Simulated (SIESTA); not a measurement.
**A series of single points on Mg₃Sb₂**

System: Mg₃Sb₂ (P-3m1, 5 atoms in the cell).
Method: Kohn-Sham DFT of a periodic cell, LDA, PseudoDojo 0.4 standard, converted to PSML, no spin polarisation (SIESTA 5.4.2).

The 7 runs differ only in the geometry, by an even scaling of the cell at fixed fractional positions. The structure derives from an entry of the Crystallography Open Database.

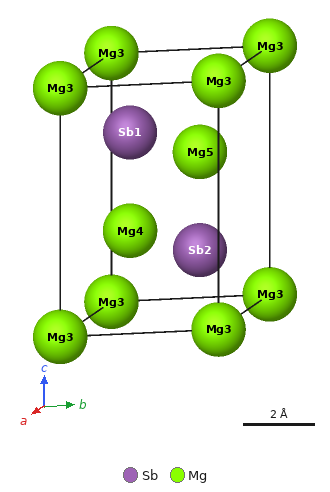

Figure 1. The structure of run 4 (spheres-only view of the cell of the calculation, seen slightly off an axis; atoms are numbered from 1 in the order of the input). An atom can appear more than once, as a periodic image.

### Input of run 4
```
SystemName                      Mg3Sb2
SystemLabel                     Mg3Sb2
NumberOfSpecies                 2
NumberOfAtoms                   5
%block ChemicalSpeciesLabel
  1  51 Sb
  2  12 Mg
%endblock ChemicalSpeciesLabel

LatticeConstant                 1.0 Ang
%block LatticeVectors
     4.5820000000     0.0000000000     0.0000000000
    -2.2910000000     3.9681284001     0.0000000000
     0.0000000000     0.0000000000     7.2440000000
%endblock LatticeVectors
AtomicCoordinatesFormat         Fractional
%block AtomicCoordinatesAndAtomicSpecies
     0.6666666667     0.3333333333     0.7650000000  1  Sb
     0.3333333333     0.6666666667     0.2350000000  1  Sb
     0.0000000000     0.0000000000     0.0000000000  2  Mg
     0.6666666667     0.3333333333     0.3700000000  2  Mg
     0.3333333333     0.6666666667     0.6300000000  2  Mg
%endblock AtomicCoordinatesAndAtomicSpecies

%block kgrid.MonkhorstPack
    5   0   0  0.0
    0   5   0  0.0
    0   0   3  0.0
%endblock kgrid.MonkhorstPack
XC.Functional                   LDA
XC.Authors                      PW92
PAO.BasisSize                   DZP
PAO.EnergyShift                 0.003 Ry
Mesh.Cutoff                     800 Ry
OccupationFunction              FD
ElectronicTemperature           0.05 eV
MaxSCFIterations                120
SCF.MustConverge                false
SCF.Mixer.Method                Pulay
SCF.Mixer.Weight                0.25
SCF.Mixer.History               8
SCF.DM.Tolerance                5.0e-05
SCF.H.Tolerance                 1.0e-03 eV
WriteForces                     true
Charge.Mulliken                 end
%block PAO.Basis
  Sb 4
  n=5 0 2
    5.972 0.000
  n=5 1 2
    7.827 0.000
  n=4 2 2
    3.490 0.000
  n=5 2 1
    7.827
  Mg 4
  n=2 0 2
    2.614 0.000
  n=3 0 2
    8.196 0.000
  n=2 1 2
    2.949 0.000
  n=3 1 1
    8.196
%endblock PAO.Basis
```

Command:
```bash
siesta Mg3Sb2.fdf > Mg3Sb2.out 2>&1
```

Run 5 differs from it as follows:
```diff
-     4.5820000000     0.0000000000     0.0000000000
-    -2.2910000000     3.9681284001     0.0000000000
-     0.0000000000     0.0000000000     7.2440000000
+     4.6123452552     0.0000000000     0.0000000000
+    -2.3061726276     3.9944081620     0.0000000000
+     0.0000000000     0.0000000000     7.2919749081
```

### Results, with one run withheld

```csv
run,volume per atom (Å³),"free energy per atom, from the lowest run given (meV)",pressure (GPa)
1,24.762,9.65,2.59
2,25.288,3.04,1.44
3,25.815,0.00,0.42
4,26.342,0.16,−0.50
5,26.869,?,?
6,27.396,8.92,−2.10
7,27.923,17.00,−2.79
```

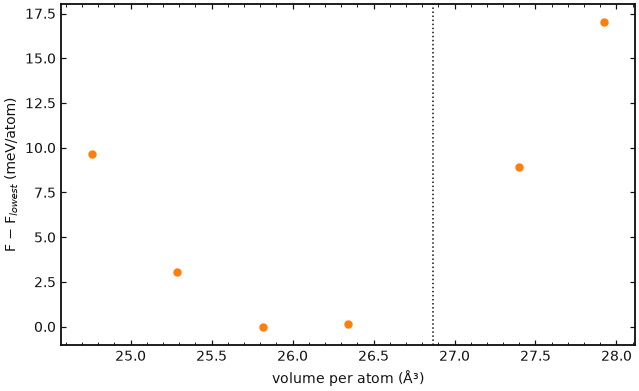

Figure 2. Free energy per atom of the runs given; the dotted line marks run 5.

Fit the runs given and predict run 5.

A cubic polynomial in V^(−2/3) (the Birch–Murnaghan form), fitted to the 6 runs given, misses them by at most 0.01 meV per atom. With x = V^(−2/3) − 0.11332 Å⁻², it reads F = −0.15967 − 627.99 x + 6.5205e+05 x² + 32802 x³ (meV per atom). At run 5 it gives 3.23 meV per atom, and the run itself gives 3.22. The slope of the fit gives a pressure −dF/dV of −1.35 GPa there, and the run prints −1.34 GPa. The fit has its minimum at 26.048 Å³ per atom, where V d²F/dV² gives 46.2 GPa. Cell shape and fractional positions are held, so this is the stiffness under even scaling; the relaxed bulk modulus wasn't computed.

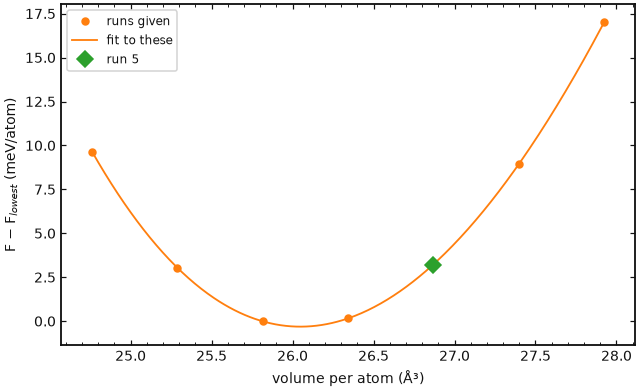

Figure 3. The fit and the withheld run.

### Some lines of the output (run 5)
```
[...]
outcell: Cell volume (Ang**3)        :    134.3444
stepf: Fermi-Dirac step function
siesta: Etot    =     -9776.386299
siesta: FreeEng =     -9776.386318
        iscf     Eharris(eV)        E_KS(eV)     FreeEng(eV)     dDmax    Ef(eV) dHmax(eV)
siesta: E_KS(eV) =            -9777.1933
siesta: E_KS - E_eggbox =     -9777.1933
siesta: Etot    =     -9777.193270
siesta: FreeEng =     -9777.198025
siesta:         Fermi =      -4.279035
siesta: Cell volume =        134.344353 Ang**3
    Orbital volume contribution        =           5.329608 eV
```

Notes: Points of doubt noted for this run: mulliken charges mean little with such far-reaching orbitals. With a small basis of atomic orbitals these values can differ much from converged plane-wave results.

Cost: 7 timed runs behind this (LDA single point; inputs of 5 atoms) took 2.3 to 2.8 min of wall time each (median 2.4 min), on one thread of Intel Xeon at 2.5 GHz (Skylake/Cascade Lake). The hosts were shared, so the times are rough.
